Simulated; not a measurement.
## ZnPt: an electron-density study

Space group P4/mmm; the calculation finds a residual pressure of about 2 GPa at this fixed cell.

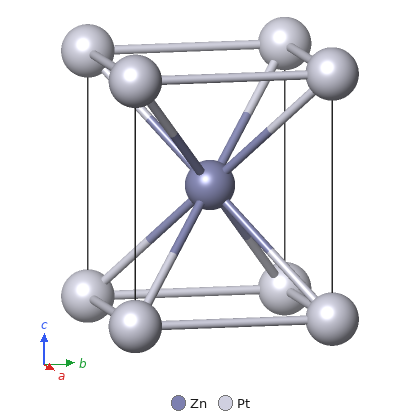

The conventional cell.

The calculation's input:

```
crystal:
  lattice:
    - [2.864, 0.0, 0.0]
    - [0.0, 2.864, 0.0]
    - [0.0, 0.0, 3.51]
  atoms:
    - { symbol: Zn, position: [0.5, 0.5, 0.5] }
    - { symbol: Pt, position: [0.0, 0.0, 0.0] }
basis:
  ecutwfc: 420
  fft_grid_basis: typed
kpoints:
  mp_grid: { grid: [12, 12, 10] }
hamiltonian:
  xc: pbe
  pseudopotentials: { kind: paw }
scf:
  occupations: { method: gaussian, width: 0.05 }
output:
  forces: true
  stress: true
  eigenvalues: true
  bader: true
  write_density: true
  volumetric_format: npy
  elf: true
```

Command:

```sh
dft run input.yaml --threads 1 --pin off --max-ram 2560MiB --backend cpu --events-out ev --progress --plain --runs-dir out
```

The picture shows the conventional cell (a = 2.86 Å, b = 2.86 Å, c = 3.51 Å, α = 90.00°, β = 90.00°, γ = 90.00°).

All numbers below come from DFT PBE, scalar-relativistic, plane waves, PAW.

Core electrons are frozen (PAW), so the maps are meaningful between the atoms, not at the nuclei.

Part 1: Bonding charge

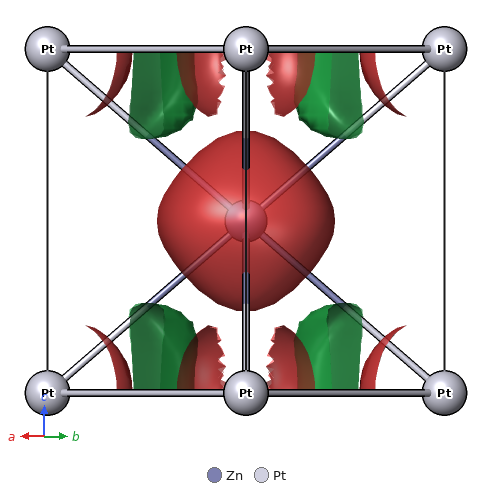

Bonding charge density, ρ(crystal) − Σ ρ(neutral atoms): green surfaces at +0.04 and red ones at −0.04 e/Å³, in the conventional cell seen along [110] (the regions close to the nuclei are left out). Cores are masked to 0.8 Å (Zn) and 0.9 Å (Pt).

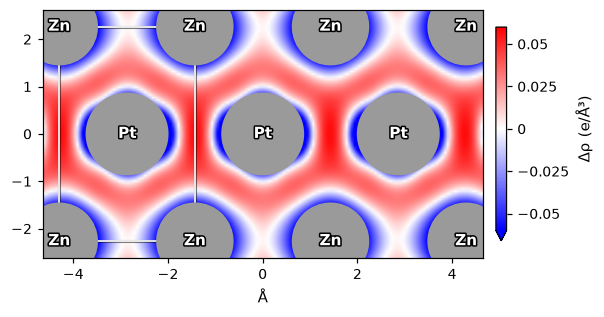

The same field as a map on the (011) plane of the conventional cell, with grey discs over the atomic cores.

Question: Read the map: where is density gained and where lost?

Answer: Pt–Zn (2.68 Å): Δρ is +0.04 e/Å³ at the midpoint.
Zn–Zn (2.86 Å): Δρ is about zero at the midpoint.
Pt–Pt (2.86 Å): Δρ is +0.06 e/Å³ at the midpoint.
Over the whole cell, outside the masked cores, the largest gain, 0.06 e/Å³, lies 1.4 Å from a platinum nucleus, and the largest loss lies at the edge of the masked core of Pt.
The rearranged charge, half the integral of |Δρ|, is about 0.22 e an atom.
Bader charges: Zn +0.62 and Pt −0.62 e. Among metals such charges hang on how the charge between the atoms is shared out.

Part 2: Change of volume

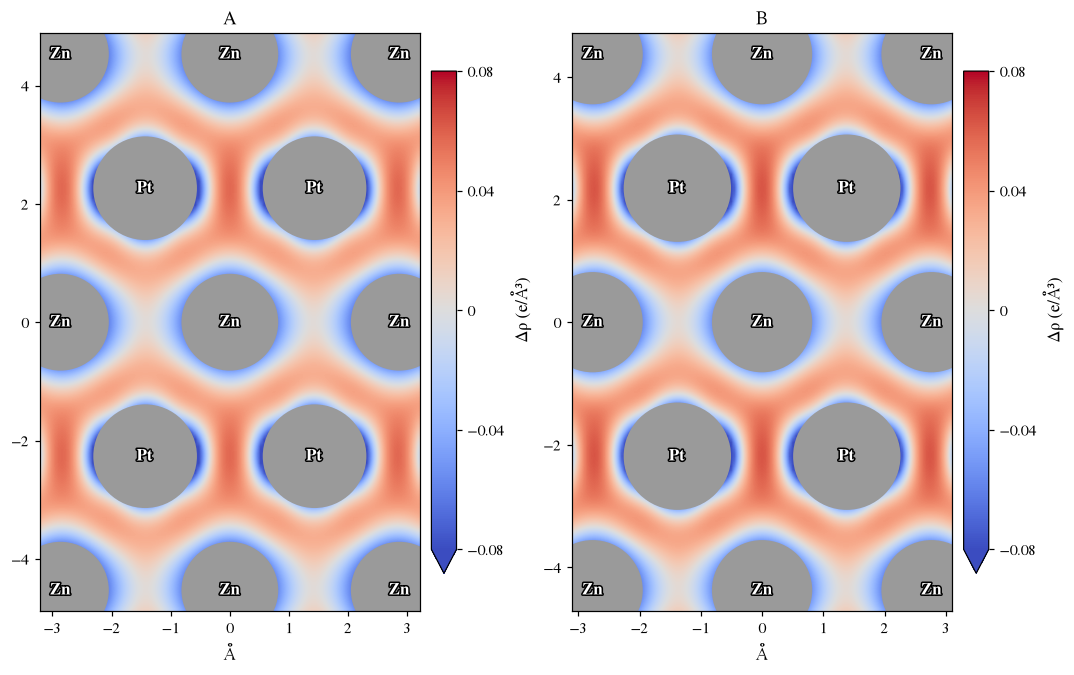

ZnPt: deformation density on the (101̄) plane of the conventional cell at two volumes, with the same fractional coordinates and one colour scale. Grey discs cover the cores. Panel B has 90 % of the volume of panel A.

Question: How do bonds, bonding charge and pressure respond to this change of volume?

Answer: From A to B, Pt–Zn goes from 2.68 to 2.59 Å, and Δρ at its midpoint from +0.035 to +0.040 e/Å³. From A to B, Pt–Pt goes from 2.86 to 2.77 Å, and Δρ at its midpoint from +0.057 to +0.063 e/Å³. The pressure is 2 GPa in A and 28 GPa in B. The rearranged charge is 0.22 e an atom in A and 0.22 e in B.

Part 3: Moving an atom

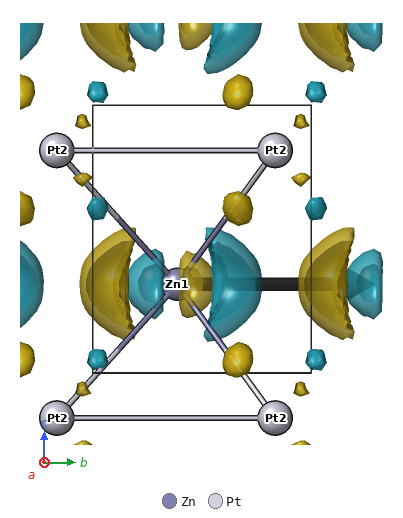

Zn1 was moved by 0.15 Å along [0 1 0] in the axes of the cell drawn (arrow, not to scale). Change of the density less the rigid motion of the neutral atom's own density: yellow surfaces at +0.01 and cyan ones at −0.01 e/Å³, in the cell of the calculation (origin moved) seen along the a axis.

Question: Describe the electronic response.

Answer: About 0.05 e is rearranged in the cell. Outside the cores the largest gain, 0.016 e/Å³, lies 1.0 Å from a zinc nucleus, and the largest loss lies at the edge of the masked core of Zn.

Question: How much does the computed force on the atom change?

Answer: The force on it changes by 0.63 eV/Å along the move, against it: a stiffness of about 4.2 eV/Å² for this sublattice shift.

Part 4: Putting it together

The two pressures give a mean stiffness −ΔP/Δln V of about 246 GPa over this range, with the atoms held at their fractional positions.

Time and hardware: 3 timed runs behind this (inputs of 2 atoms) needed 30 to 46 s of wall time each, on one thread of Arm Neoverse N1. The hosts were shared with other jobs. The program was a development build.
